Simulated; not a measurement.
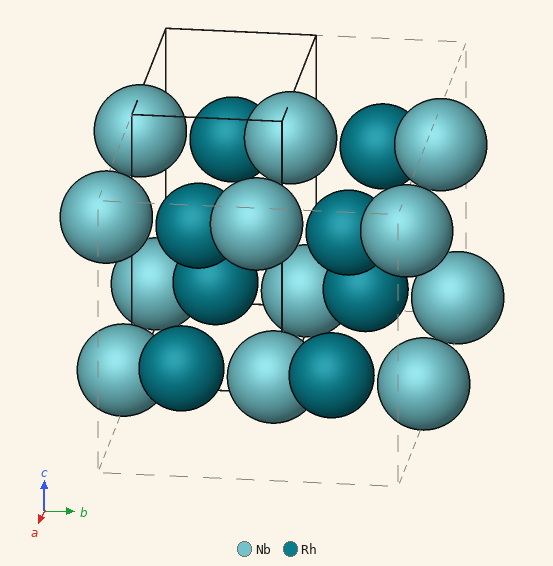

The crystal in a spheres-only representation, seen from a general direction. Solid lines give the conventional unit cell, repeated here 2×2×1 times. Cell: a = 4.577 Å, b = 2.724 Å, c = 5.200 Å, α = 90.00°, β = 90.00°, γ = 90.00°.

- It has the composition NbRh.
- It belongs to space group Pmma (No. 51) and has a primitive orthorhombic lattice.
- Counting shared atoms by their share gives 2 Nb, 2 Rh, or 4 atoms.
- About every Nb there are six Rh and four Nb (about 2.7 to 2.8 Å to Rh, 2.7 Å to Nb). The coordination shell of Rh holds six Nb and four Rh (about 2.7 to 2.8 Å to Nb, 2.7 to 3.0 Å to Rh). Not all metal-metal contacts are counted.

Its origin is a structure as deposited in the Crystallography Open Database. The cell was then strained or its atoms displaced on purpose. An electronic-structure calculation with the program was run on it.

At this level of theory the cell isn't at rest (stretched, at -7 GPa and force components up to 2.2 eV/Å), so its distances can differ from those at equilibrium, the more so the softer the solid.

Run time: the PBEsol single point behind this (4 atoms in its input) took 45 s of wall time on one thread (processor not recorded). The program was a development build.
